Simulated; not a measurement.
## BN: one change and its effect

System: BN (12 atoms in the cell).
Method of the first run: DFT PBEsol, scalar-relativistic, plane waves, PAW, no spin polarisation.

The structure derives from a Materials Project entry. Text and figures count atoms from 1; the logs count them from 0 in places.

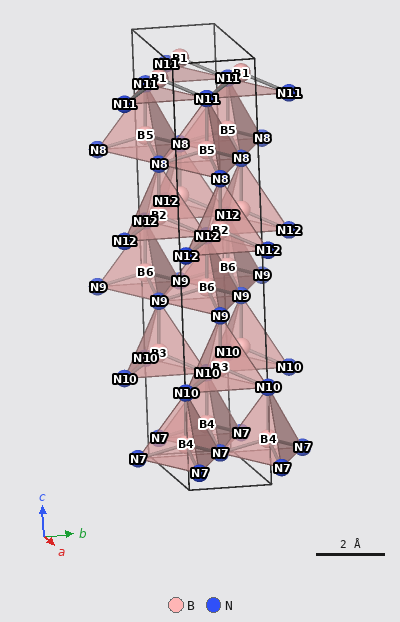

Fig. 1: The structure (polyhedral view of the cell 2 times as large as that of the calculation, set on its symmetry axes, seen slightly off an axis; polyhedra are completed across the faces of the cell; atoms are numbered from 1 in the order of the input).

### Input, the first run
```yaml
crystal:
  lattice:
    - [-2.5410113134, 0.0, 0.0]
    - [-1.2705056567, -2.2005803487, 0.0]
    - [-1.5882591214, -0.9169818313, 12.6098865131]
  atoms:
    - { symbol: B, position: [0.6406461135, 0.6406461135, 0.062444332] }
    - { symbol: B, position: [0.5017461135, 0.5017461135, 0.3957776653] }
    - { symbol: B, position: [0.3628461135, 0.3628461135, 0.7291109987] }
    - { symbol: B, position: [-0.0399372198, -0.0399372198, 0.8957776653] }
    - { symbol: B, position: [0.2378627802, 0.2378627802, 0.2291109987] }
    - { symbol: B, position: [0.0989627802, 0.0989627802, 0.562444332] }
    - { symbol: "N", position: [0.2759594398, 0.2759594398, 0.9376223347] }
    - { symbol: "N", position: [0.5537594398, 0.5537594398, 0.270955668] }
    - { symbol: "N", position: [0.4148594398, 0.4148594398, 0.6042890013] }
    - { symbol: "N", position: [0.0120761065, 0.0120761065, 0.770955668] }
    - { symbol: "N", position: [0.2898761065, 0.2898761065, 0.1042890013] }
    - { symbol: "N", position: [0.1509761065, 0.1509761065, 0.4376223347] }
basis:
  ecutwfc: 420
kpoints:
  mp_grid: { grid: [10, 10, 2] }
hamiltonian:
  xc: pbesol
scf:
  occupations: { method: gaussian, width: 0.05 }
output:
  forces: true
  stress: true
  eigenvalues: true
```

Launched with:
```bash
dft run input.yaml --threads 2 --pin off --max-ram 5120MiB --backend cpu --events-out ev --progress --plain --runs-dir out
```

Hardware: 2 threads of Intel Xeon (Granite Rapids), 32 GiB of memory available, shared host.

### Output, shortened to warnings, some set-up lines, iterations and results (the first run)
```
Basis set: ecut = 420 eV, 1405 PW (Γ), exchange–correlation on 36×36×180 points (8 copies of the dense FFT grid, shifted against one another)
Symmetry: 2 space group operations
k-points: 62 of 200 (time reversal used)
Initial density: superposition of atomic densities (neutral atoms: chi_scale 0, normalization atom), corrected by the library's trained network
[...]
SCF iter   1: F=—  HF=-3199.464764 eV  |F-HF|=—  |Δ(HF+E_count)|=         —  Δρ=1.13e-2  dr2=8.26e-2  ethr=1.77e-3  ⟨swp⟩=6.0  Hψ=9788  notcnv=0  defer=183
SCF iter   2: F=—  HF=-3199.441267 eV  |F-HF|=—  |Δ(HF+E_count)|=   2.35e-2  Δρ=2.79e-3  dr2=5.60e-3  ethr=1.72e-4  ⟨swp⟩=2.8  Hψ=4323  notcnv=0  defer=378
SCF iter   3: F=—  HF=-3199.439790 eV  |F-HF|=—  |Δ(HF+E_count)|=   1.48e-3  Δρ=8.06e-4  dr2=4.42e-4  ethr=1.17e-5  ⟨swp⟩=2.7  Hψ=3205  notcnv=0  defer=192
SCF iter   4: F=—  HF=-3199.439711 eV  |F-HF|=—  |Δ(HF+E_count)|=   7.89e-5  Δρ=1.48e-4  dr2=1.96e-5  ethr=9.20e-7  ⟨swp⟩=2.5  Hψ=3009  notcnv=0  defer=192
SCF iter   5: F=—  HF=-3199.439620 eV  |F-HF|=—  |Δ(HF+E_count)|=   9.12e-5  Δρ=4.48e-5  dr2=2.63e-6  ethr=4.08e-8  ⟨swp⟩=2.0  Hψ=2766  notcnv=0  defer=192
SCF iter   6: F=—  HF=-3199.439620 eV  |F-HF|=—  |Δ(HF+E_count)|=   6.45e-7  Δρ=1.19e-5  dr2=1.62e-7  ethr=5.49e-9  ⟨swp⟩=2.1  Hψ=2838  notcnv=0  defer=192
SCF iter   7: F=-3199.439620 eV  HF=-3199.439620 eV  |F-HF|=1.20e-8  |Δ(HF+E_count)|=   3.28e-8  Δρ=4.19e-6  dr2=1.51e-8  ethr=2.08e-10  ⟨swp⟩=11.5  Hψ=9153  notcnv=0
SCF 1 converged in 7 iterations: F = -3199.439620 eV  dr2 = 1.51e-8
SCF converged after 7 iterations
Free energy (F): -3199.439620 eV
Harris-Foulkes:  -3199.439620 eV  (|F-HF|=1.20e-8)
Internal energy: -3199.439620 eV  (E = F + TS)
E sigma→0 (E₀):  -3199.439620 eV
Fermi energy:    12.974933 eV
--- Per-component energies (eV) ---
  E_band       = 165.340710
  E_kinetic    = 1110.609296
  E_local      = -1037.530504  (includes V_loc(G=0)·N_el)
  E_nonlocal   = 341.295154
  E_hartree    = 290.253446
  E_xc         = -556.161267
  E_vxc        = -694.344825  (∫ρ·V_xc dr)
  E_paw        = -1191.105316  (= ΣΔE_a)
  E_vpaw       = -135.196185  (= ΣTr[D̂ρ^β])
  E_aug_tail   = 0.000590  (compensation charges beyond the density's cutoff)
  E_ewald      = -2157.057877
  E_core_change = 0.256859  (= ΣΔE_core)
  E_smearing   = -0.000000  (= −TS)
  E_closure    = 0.000000  (closes the sum)
  Σ components = -3199.439620   (vs F -3199.439620, Δ=0.00e0)
--- Forces (eV/Å), atoms counted from 1 ---
  atom   1  B     -0.60787882    -0.35095900     1.26864205
  atom   2  B     -0.01859924    -0.01073827     0.20259253
  atom   3  B      0.01404062     0.00810636     0.21384574
  atom   4  B     -0.42828620    -0.24727115    -0.14704057
  atom   5  B     -0.26788308    -0.15466237     0.54495829
  atom   6  B      0.00071742     0.00041420     0.19663853
  atom   7  N      2.04234965     1.17915112    -3.18297888
  atom   8  N     -0.04577658    -0.02642912    -0.20200457
  atom   9  N      0.00070889     0.00040928    -0.20827027
  atom  10  N      0.11385706     0.06573541    -0.47034657
  atom  11  N     -0.79983160    -0.46178299     1.98249883
  atom  12  N     -0.00341657    -0.00197256    -0.19855038
  max |Σ_I F_I| component: 1.53e-5 eV/Å
--- Stress (GPa, compression-positive) ---
       -3.268242       3.976907      -9.115077
        3.976907      -7.860379      -5.262592
       -9.115077      -5.262592      19.984967
  P = ⅓ Tr σ = 2.9521 GPa (29.521 kbar)
```

For the second run the input was changed thus:
```diff
+  convergence: { dr2_threshold: 1.0e-14 }
+  max_iter: 60
```

Predict how the results change.

Both reach the same energy, so the change doesn't alter the result. The SCF takes 12 iterations against 7.

### Output, shortened to warnings, some set-up lines, iterations and results (the second run)
```
Basis set: ecut = 420 eV, 1405 PW (Γ), exchange–correlation on 36×36×180 points (8 copies of the dense FFT grid, shifted against one another)
Symmetry: 2 space group operations
k-points: 62 of 200 (time reversal used)
Initial density: superposition of atomic densities (neutral atoms: chi_scale 0, normalization atom), corrected by the library's trained network
[...]
SCF iter   1: F=—  HF=-3199.464764 eV  |F-HF|=—  |Δ(HF+E_count)|=         —  Δρ=1.13e-2  dr2=8.26e-2  ethr=1.77e-3  ⟨swp⟩=6.0  Hψ=9788  notcnv=0  defer=183
SCF iter   2: F=—  HF=-3199.441267 eV  |F-HF|=—  |Δ(HF+E_count)|=   2.35e-2  Δρ=2.79e-3  dr2=5.60e-3  ethr=1.72e-4  ⟨swp⟩=2.8  Hψ=4323  notcnv=0  defer=378
SCF iter   3: F=—  HF=-3199.439790 eV  |F-HF|=—  |Δ(HF+E_count)|=   1.48e-3  Δρ=8.06e-4  dr2=4.42e-4  ethr=1.17e-5  ⟨swp⟩=2.7  Hψ=3205  notcnv=0  defer=192
SCF iter   4: F=—  HF=-3199.439711 eV  |F-HF|=—  |Δ(HF+E_count)|=   7.89e-5  Δρ=1.48e-4  dr2=1.96e-5  ethr=9.20e-7  ⟨swp⟩=2.5  Hψ=3009  notcnv=0  defer=192
SCF iter   5: F=—  HF=-3199.439620 eV  |F-HF|=—  |Δ(HF+E_count)|=   9.15e-5  Δρ=4.48e-5  dr2=2.63e-6  ethr=4.08e-8  ⟨swp⟩=2.0  Hψ=2759  notcnv=0  defer=192
SCF iter   6: F=—  HF=-3199.439620 eV  |F-HF|=—  |Δ(HF+E_count)|=   3.30e-7  Δρ=1.19e-5  dr2=1.62e-7  ethr=5.49e-9  ⟨swp⟩=2.1  Hψ=2847  notcnv=0  defer=192
SCF iter   7: F=—  HF=-3199.439620 eV  |F-HF|=—  |Δ(HF+E_count)|=   3.29e-8  Δρ=4.15e-6  dr2=1.49e-8  ethr=3.38e-10  ⟨swp⟩=2.2  Hψ=2813  notcnv=0  defer=192
SCF iter   8: F=—  HF=-3199.439620 eV  |F-HF|=—  |Δ(HF+E_count)|=   3.99e-9  Δρ=8.78e-7  dr2=3.67e-10  ethr=3.10e-11  ⟨swp⟩=2.0  Hψ=2877  notcnv=0  defer=192
SCF iter   9: F=—  HF=-3199.439620 eV  |F-HF|=—  |Δ(HF+E_count)|=  2.55e-11  Δρ=2.19e-7  dr2=1.88e-11  ethr=7.64e-13 (applied; sched 1.00e-12)  ⟨swp⟩=2.0  Hψ=2898  notcnv=0  …
SCF iter  10: F=—  HF=-3199.439620 eV  |F-HF|=—  |Δ(HF+E_count)|=  4.55e-13  Δρ=5.08e-8  dr2=8.47e-13  ethr=3.93e-14 (applied; sched 1.00e-12)  ⟨swp⟩=2.0  Hψ=2905  notcnv=0  …
SCF iter  11: F=—  HF=-3199.439620 eV  |F-HF|=—  |Δ(HF+E_count)|=  9.09e-13  Δρ=7.61e-9  dr2=2.51e-14  ethr=1.76e-15 (applied; sched 1.00e-12)  ⟨swp⟩=2.0  Hψ=3245  notcnv=0  …
SCF iter  12: F=-3199.439620 eV  HF=-3199.439620 eV  |F-HF|=9.09e-13  |Δ(HF+E_count)|=  9.09e-13  Δρ=2.03e-9  dr2=1.99e-15  ethr=1.00e-12  ⟨swp⟩=10.9  Hψ=7391  notcnv=0
SCF 1 converged in 12 iterations: F = -3199.439620 eV  dr2 = 1.99e-15
SCF converged after 12 iterations
Free energy (F): -3199.439620 eV
Harris-Foulkes:  -3199.439620 eV  (|F-HF|=9.09e-13)
Internal energy: -3199.439620 eV  (E = F + TS)
E sigma→0 (E₀):  -3199.439620 eV
Fermi energy:    12.974924 eV
--- Per-component energies (eV) ---
  E_band       = 165.340657
  E_kinetic    = 1110.609417
  E_local      = -1037.530895  (includes V_loc(G=0)·N_el)
  E_nonlocal   = 341.295265
  E_hartree    = 290.253666
  E_xc         = -556.161280
  E_vxc        = -694.344841  (∫ρ·V_xc dr)
  E_paw        = -1191.105364  (= ΣΔE_a)
  E_vpaw       = -135.196211  (= ΣTr[D̂ρ^β])
  E_aug_tail   = 0.000590  (compensation charges beyond the density's cutoff)
  E_ewald      = -2157.057877
  E_core_change = 0.256859  (= ΣΔE_core)
  E_smearing   = -0.000000  (= −TS)
  E_closure    = -0.000000  (closes the sum)
  Σ components = -3199.439620   (vs F -3199.439620, Δ=0.00e0)
--- Forces (eV/Å), atoms counted from 1 ---
  atom   1  B     -0.60787673    -0.35095779     1.26872498
  atom   2  B     -0.01859917    -0.01073823     0.20252423
  atom   3  B      0.01403995     0.00810597     0.21377439
  atom   4  B     -0.42828504    -0.24727048    -0.14697485
  atom   5  B     -0.26788151    -0.15466146     0.54499673
  atom   6  B      0.00071744     0.00041421     0.19664179
  atom   7  N      2.04234608     1.17914906    -3.18299467
  atom   8  N     -0.04577691    -0.02642931    -0.20193001
  atom   9  N      0.00070885     0.00040925    -0.20818207
  atom  10  N      0.11385675     0.06573522    -0.47041480
  atom  11  N     -0.79983332    -0.46178398     1.98245204
  atom  12  N     -0.00341639    -0.00197246    -0.19861769
  max |Σ_I F_I| component: 7.94e-8 eV/Å
--- Stress (GPa, compression-positive) ---
       -3.268287       3.976898      -9.115063
        3.976898      -7.860413      -5.262584
       -9.115063      -5.262584      19.985006
  P = ⅓ Tr σ = 2.9521 GPa (29.521 kbar)
```

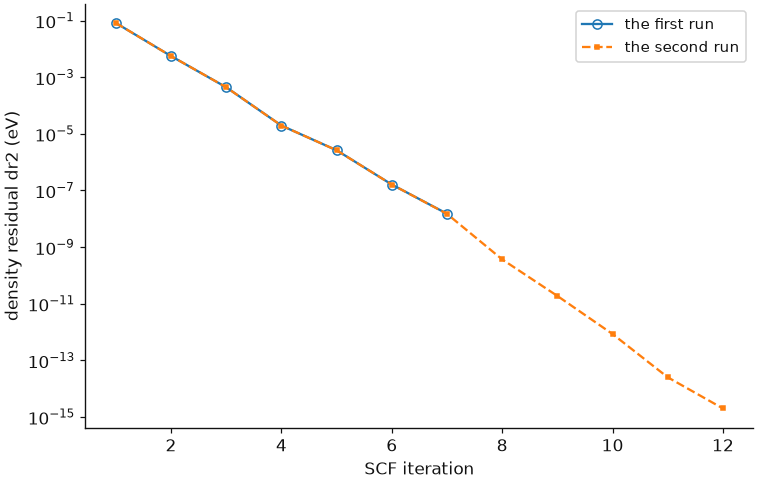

Fig. 2: Convergence of the two runs: density residual dr2 against the SCF iteration. The first run takes 7 iterations in all, and the second run takes 12.

### The two runs side by side

| quantity | the first run | the second run |
| --- | --- | --- |
| outcome | converged | converged |
| free energy per atom (eV) | −266.6200 | −266.6200 |
| gap on the mesh (eV) | 2.31 | 2.31 |
| pressure (GPa) | 2.95 | 2.95 |
| largest force (eV/Å) | 3.961 | 3.961 |
| SCF iterations | 7 | 12 |
| irreducible k-points | 62 | 62 |
| plane waves at Γ | 1405 | 1405 |
| wall time (shared host) | 3.1 s | 3.9 s |

For the second run: A setting was made wrong on purpose: an extremely tight threshold (`scf.convergence.dr2_threshold`). The threshold was met all the same, at the cost of more iterations.
